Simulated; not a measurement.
## What a change does: band-structure calculation on Ir

System: Ir (Fm-3m, 1 atom in the cell).
Method of the first run: DFT, PBE, all-electron LAPW, Dirac equation with spin-orbit coupling.

The structure derives from an entry of the Crystallography Open Database. Text and figures count atoms from 1; the logs count them from 0 in places.

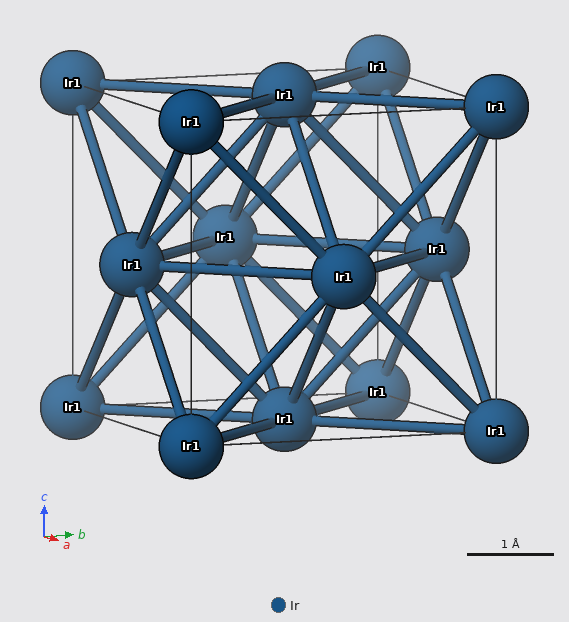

Figure 1. The input geometry (ball-and-stick view of the cell 4 times as large as that of the calculation, set on its symmetry axes, seen slightly off an axis; atoms are numbered from 1 in the order of the input). An atom can appear more than once, as a periodic image.

**The input, the first run**
```yaml
crystal:
  lattice:
    - [0.0, 1.9197, 1.9197]
    - [1.9197, 0.0, 1.9197]
    - [1.9197, 1.9197, 0.0]
  atoms:
    - { symbol: Ir, position: [0.0, 0.0, 0.0] }
kpoints:
  mp_grid: { grid: [15, 15, 15] }
  band_path:
    path:
      - [0.0, 0.0, 0.0]
      - [0.5, 0.0, 0.5]
      - [0.625, 0.25, 0.625]
      - [0.375, 0.375, 0.75]
      - [0.0, 0.0, 0.0]
      - [0.5, 0.5, 0.5]
      - [0.5, 0.25, 0.75]
      - [0.5, 0.0, 0.5]
    npoints: 5
scf:
  occupations: { method: fermi_dirac, width: 0.05 }
hamiltonian:
  xc: pbe
  pseudopotentials: { kind: all_electron, lapw: { basis_error: 0.0005 } }
output:
  forces: true
  stress: true
  eigenvalues: true
magnetization:
  noncollinear: true
  spin_orbit: true
```

Launched with:
```bash
dft run input.yaml --threads 1 --pin off --max-ram 2048MiB --backend cpu --events-out ev --progress --plain --runs-dir out
```

Hardware: 1 thread of Intel Xeon (Emerald Rapids), 32 GiB of memory available, shared host.

**Output, shortened to warnings, some set-up lines, iterations and results (the first run)**
```
Basis set: ecut = 304.5925963102848 eV, 169 PW (Γ), exchange–correlation at level 2
Symmetry: 48 space group operations + 48 with time reversal
k-points: 120 of 3375
Initial density: superposition of atomic densities (chi_scale 0.1, normalization cell)
[...]
SCF iter   1: F=—  HF=-485857.285063 eV  |F-HF|=—  |Δ(HF+E_count)|=         —  Δρ=1.71e-2  dr2=1.59e-2  dr2_m=0.00e0 (ungated)  ethr=3.84e-5  |M|=0.00e0 ∫|m|=0.00e0 μB  …
SCF iter   2: F=—  HF=-485857.227674 eV  |F-HF|=—  |Δ(HF+E_count)|=   5.74e-2  Δρ=1.05e-2  dr2=6.36e-3  dr2_m=0.00e0 (ungated)  ethr=3.84e-5  |M|=0.00e0 ∫|m|=0.00e0 μB  …
SCF iter   3: F=—  HF=-485857.219581 eV  |F-HF|=—  |Δ(HF+E_count)|=   8.09e-3  Δρ=4.13e-3  dr2=1.13e-3  dr2_m=0.00e0 (ungated)  ethr=1.55e-5  |M|=0.00e0 ∫|m|=0.00e0 μB  …
SCF iter   4: F=—  HF=-485857.220267 eV  |F-HF|=—  |Δ(HF+E_count)|=         —  Δρ=1.08e-3  dr2=8.59e-5  dr2_m=0.00e0 (ungated)  ethr=2.10e-7  |M|=0.00e0 ∫|m|=0.00e0 μB  …
SCF iter   5: F=—  HF=-485857.220336 eV  |F-HF|=—  |Δ(HF+E_count)|=   6.96e-5  Δρ=9.50e-5  dr2=7.14e-7  dr2_m=0.00e0 (ungated)  ethr=2.10e-7  |M|=0.00e0 ∫|m|=0.00e0 μB  …
SCF iter   6: F=-485857.220337 eV  HF=-485857.220337 eV  |F-HF|=1.75e-9  |Δ(HF+E_count)|=   5.42e-7  Δρ=4.34e-6  dr2=8.74e-10  dr2_m=0.00e0 (ungated)  ethr=1.74e-9  …
SCF 1 converged in 6 iterations: F = -485857.220337 eV  dr2 = 8.74e-10
NSCF: frozen V_eff on 36 k-points
SCF converged after 6 iterations
Magnetization: |M| = 0.0000 μB,  M = (+0.0000, +0.0000, +0.0000) μB
Absolute magnetization: 0.0000 μB (∫|m|)
  site 0: m = (+0.0000, +0.0000, +0.0000) μB, |m| = 0.0000 μB  (R = 1.36 Å)
Free energy (F): -485857.220337 eV
Harris-Foulkes:  -485857.220337 eV  (|F-HF|=1.75e-9)
Internal energy: -485857.212195 eV  (E = F + TS)
E sigma→0 (E₀):  -485857.216266 eV
Entropy (-TS):   -0.008142 eV (-8.142 meV/atom)
Fermi energy:    32.125983 eV
--- Per-component energies (eV) ---
  E_band       = -2861.614591
  E_kinetic    = 553353.611131
  E_xc         = -9502.419326
  E_electrostatic = -1029708.404000  (all electrons and nuclei)
  E_smearing   = -0.008142  (= −TS)
  E_closure    = 0.000000  (closes the sum)
  E_atoms      = -485847.662150  (free atoms, spherical and without spin; not in F)
  Σ components = -485857.220337   (vs F -485857.220337, Δ=0.00e0)
  Basis errors (estimates in eV, not in F): energy 1.2e-4 per atom: plane waves 9.4e-5 (4.7e-5 summed), levels above the bands 2.4e-159, relativity 3.3e-8, radial functions 2.1e-5, core shells 5.3e-7; eigenvalues (radial functions only) 6.0e-7; not estimated: angular momenta, meshes, grids; target …
--- Forces (eV/Å), atoms counted from 1 ---
  atom   1  Ir    -0.00000000     0.00000000     0.00000000
  max |Σ_I F_I| component: 6.00e-29 eV/Å
--- Stress (GPa, compression-positive) ---
        9.427861       0.000000      -0.000000
        0.000000       9.427861       0.000000
       -0.000000       0.000000       9.427861
  P = ⅓ Tr σ = 9.4279 GPa (94.279 kbar)
```

For the second run the input was changed thus:
```diff
+  convergence: { dr2_threshold: 1.0e-08 }
-  xc: pbe
+  xc: lda
```

How does the second run compare with the first run?

The total energies belong to different methods, so their difference says nothing on which is more stable or more accurate. The pressure goes from 9.43 to −7.94 GPa. The functional changes from PBE to LDA. Along LDA, PBEsol, PBE and RPBE the binding weakens and the preferred volume grows, so the same cell is under more pressure with the later ones. The SCF takes 7 iterations against 6.

**Output, shortened to warnings, some set-up lines, iterations and results (the second run)**
```
Basis set: ecut = 304.5194845393129 eV, 169 PW (Γ), exchange–correlation at level 2
Symmetry: 48 space group operations + 48 with time reversal
k-points: 120 of 3375
Initial density: superposition of atomic densities (chi_scale 0.1, normalization cell)
[...]
SCF iter   1: F=—  HF=-485584.353842 eV  |F-HF|=—  |Δ(HF+E_count)|=         —  Δρ=1.69e-2  dr2=1.52e-2  dr2_m=0.00e0 (ungated)  ethr=3.65e-5  |M|=0.00e0 ∫|m|=0.00e0 μB  …
SCF iter   2: F=—  HF=-485584.281690 eV  |F-HF|=—  |Δ(HF+E_count)|=   7.22e-2  Δρ=9.96e-3  dr2=5.63e-3  dr2_m=0.00e0 (ungated)  ethr=3.65e-5  |M|=0.00e0 ∫|m|=0.00e0 μB  …
SCF iter   3: F=—  HF=-485584.268761 eV  |F-HF|=—  |Δ(HF+E_count)|=   1.29e-2  Δρ=3.93e-3  dr2=1.01e-3  dr2_m=0.00e0 (ungated)  ethr=1.37e-5  |M|=0.00e0 ∫|m|=0.00e0 μB  …
SCF iter   4: F=—  HF=-485584.268463 eV  |F-HF|=—  |Δ(HF+E_count)|=         —  Δρ=1.06e-3  dr2=8.11e-5  dr2_m=0.00e0 (ungated)  ethr=1.98e-7  |M|=0.00e0 ∫|m|=0.00e0 μB  …
SCF iter   5: F=—  HF=-485584.268467 eV  |F-HF|=—  |Δ(HF+E_count)|=   3.14e-6  Δρ=1.06e-4  dr2=8.28e-7  dr2_m=0.00e0 (ungated)  ethr=1.98e-7  |M|=0.00e0 ∫|m|=0.00e0 μB  …
SCF iter   6: F=—  HF=-485584.268467 eV  |F-HF|=—  |Δ(HF+E_count)|=   1.74e-7  Δρ=6.12e-6  dr2=2.63e-9  dr2_m=0.00e0 (ungated)  ethr=2.02e-9  |M|=0.00e0 ∫|m|=0.00e0 μB  …
SCF iter   7: F=-485584.268467 eV  HF=-485584.268467 eV  |F-HF|=5.82e-11  |Δ(HF+E_count)|=   1.08e-8  Δρ=1.00e-6  dr2=7.28e-11  dr2_m=0.00e0 (ungated)  ethr=8.98e-12 …
SCF 1 converged in 7 iterations: F = -485584.268467 eV  dr2 = 7.28e-11
NSCF: frozen V_eff on 36 k-points
SCF converged after 7 iterations
Magnetization: |M| = 0.0000 μB,  M = (+0.0000, +0.0000, +0.0000) μB
Absolute magnetization: 0.0000 μB (∫|m|)
  site 0: m = (+0.0000, +0.0000, +0.0000) μB, |m| = 0.0000 μB  (R = 1.36 Å)
Free energy (F): -485584.268467 eV
Harris-Foulkes:  -485584.268467 eV  (|F-HF|=5.82e-11)
Internal energy: -485584.260234 eV  (E = F + TS)
E sigma→0 (E₀):  -485584.264350 eV
Entropy (-TS):   -0.008233 eV (-8.233 meV/atom)
Fermi energy:    31.767832 eV
--- Per-component energies (eV) ---
  E_band       = -2873.921905
  E_kinetic    = 552885.535285
  E_xc         = -9226.858620
  E_electrostatic = -1029242.936899  (all electrons and nuclei)
  E_smearing   = -0.008233  (= −TS)
  E_closure    = 0.000000  (closes the sum)
  E_atoms      = -485573.225455  (free atoms, spherical and without spin; not in F)
  Σ components = -485584.268467   (vs F -485584.268467, Δ=0.00e0)
  Basis errors (estimates in eV, not in F): energy 1.1e-4 per atom: plane waves 9.2e-5 (4.7e-5 summed), levels above the bands 2.1e-159, relativity 1.0e-8, radial functions 1.8e-5, core shells 5.5e-7; eigenvalues (radial functions only) 5.9e-7; not estimated: angular momenta, meshes, grids; target …
--- Forces (eV/Å), atoms counted from 1 ---
  atom   1  Ir    -0.00000000    -0.00000000    -0.00000000
  max |Σ_I F_I| component: 2.41e-25 eV/Å
--- Stress (GPa, compression-positive) ---
       -7.944089      -0.000000      -0.000000
       -0.000000      -7.944089       0.000000
       -0.000000       0.000000      -7.944089
  P = ⅓ Tr σ = -7.9441 GPa (-79.441 kbar)
```

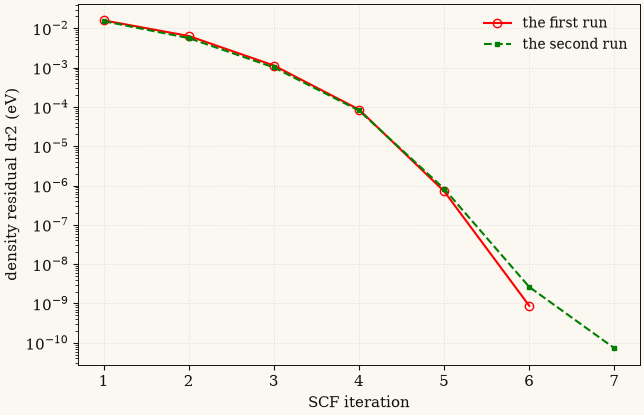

Figure 2. Convergence of the two runs: density residual dr2 against the SCF iteration. The first run takes 6 iterations in all, and the second run takes 7.

**The two runs side by side**

| quantity | the first run | the second run |
| --- | --- | --- |
| outcome | converged | converged |
| free energy per atom (eV) | −485857.2203 | −485584.2685 |
| energy per atom, smearing taken to zero (eV) | −485857.2163 | −485584.2644 |
| net moment of the cell (μB) | 0.00 | 0.00 |
| absolute moment of the cell (μB) | 0.00 | 0.00 |
| pressure (GPa) | 9.43 | −7.94 |
| largest force (eV/Å) | 0.000 | 0.000 |
| SCF iterations | 6 | 7 |
| irreducible k-points | 120 | 120 |
| plane waves at Γ | 169 | 169 |
| wall time (shared host) | 83 s | 89 s |

For the first run: The cell is under a pressure of 9.4 GPa at this level, so it is not at its equilibrium volume. For the second run: The cell is under a tension of 7.9 GPa at this level, so it is not at its equilibrium volume.
